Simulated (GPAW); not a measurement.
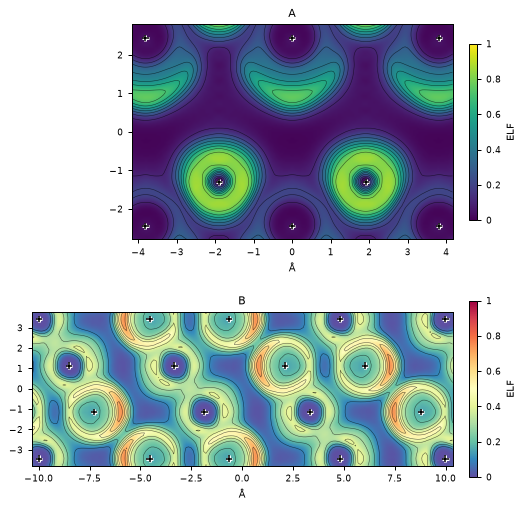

The electron localisation function of 2 systems, each on a plane through atoms (crosses mark nuclei in the plane).

Computed with Kohn-Sham DFT of a periodic cell, PBE, GPAW PAW data sets (gpaw-data 1.2.1) in GPAW 26.7.0.

System 1: TePt, the (110) plane of the conventional cell. Space group R-3m; not relaxed (largest force 0.3 eV/Å); computed pressure about 4 GPa in this cell.

System 2: SnO, the (010) plane of the conventional cell. Space group P4/nmm; a cell that goes back to a database of computed crystals (as listed there, or changed since), not necessarily the ambient phase; not relaxed (largest force 0.3 eV/Å); computed pressure about 3 GPa in this cell.

```
Sn O
1.0
     3.81370    0.00000    0.00000
     0.00000    3.81370    0.00000
     0.00000    0.00000    4.88691
Sn O
2 2
Direct
  0.50000 0.00000 0.76463
  0.00000 0.50000 0.23537
  0.00000 0.00000 0.00000
  0.50000 0.50000 0.00000
```

**Match each panel to its system.**

Panel A is system 2, SnO: the plane holds Sn and O. Sn–O (2.23 Å): the ELF peaks at about 0.85 in the valence shell of O, 0.6 Å from its nucleus, and is about 0.20 at the midpoint; no localised pair shows between them. Panel B is system 1, TePt: the plane holds Pt and Te. Te–Pt (2.59 Å): the ELF is about 0.50 at the midpoint.

Timing: of two timed runs behind this (PBE single point; inputs of 4 atoms), the shorter took 88 s of wall time and the longer 6.4 min, on one thread of Arm Neoverse V1. The hosts were shared, so the times are rough.
